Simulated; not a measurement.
A periodic structure is given below.

```cif
data_structure
_symmetry_space_group_name_H-M 'P 1'
_symmetry_Int_Tables_number 1
_cell_length_a 2.7130
_cell_length_b 3.0448
_cell_length_c 4.8664
_cell_angle_alpha 86.515
_cell_angle_beta 87.340
_cell_angle_gamma 76.791
_cell_volume 39.04
loop_
_atom_site_label
_atom_site_type_symbol
_atom_site_fract_x
_atom_site_fract_y
_atom_site_fract_z
_atom_site_occupancy
Cd1 Cd 0.50000 0.50000 0.50000 1
Ag1 Ag 0.00000 0.00000 0.00000 1
```

Question: Before looking at a picture, describe the arrangement of atoms.

Answer: The solid is CdAg. The structure has P-1 (No. 2) symmetry and a primitive triclinic lattice. With Z = 1, the cell contains 1 Cd, 1 Ag.

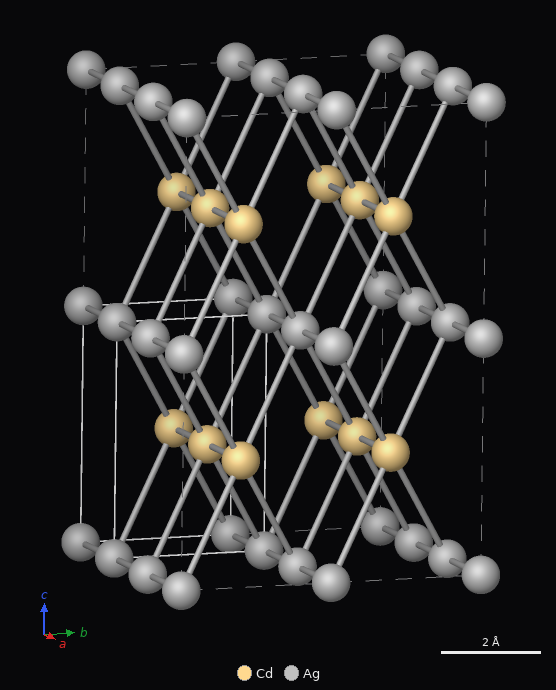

An orthographic ball-and-stick view of the structure, slightly off an axis. A 3×2×2 array of cells is drawn; the conventional unit cell has the solid edges.

Source of the structure: a structure listed in the Materials Project. Earlier steps of the study may have refined or changed the cell and positions. It was set up as input for a calculation with the program.

The PBE single point behind this (2 atoms in its input) lasted 0.01 s of wall time on one thread (processor not recorded). Command: `dft run input.yaml --threads 1 --pin off --max-ram 1331MiB --backend cpu --events-out ev --progress --plain --runs-dir out`. The program was a development build.
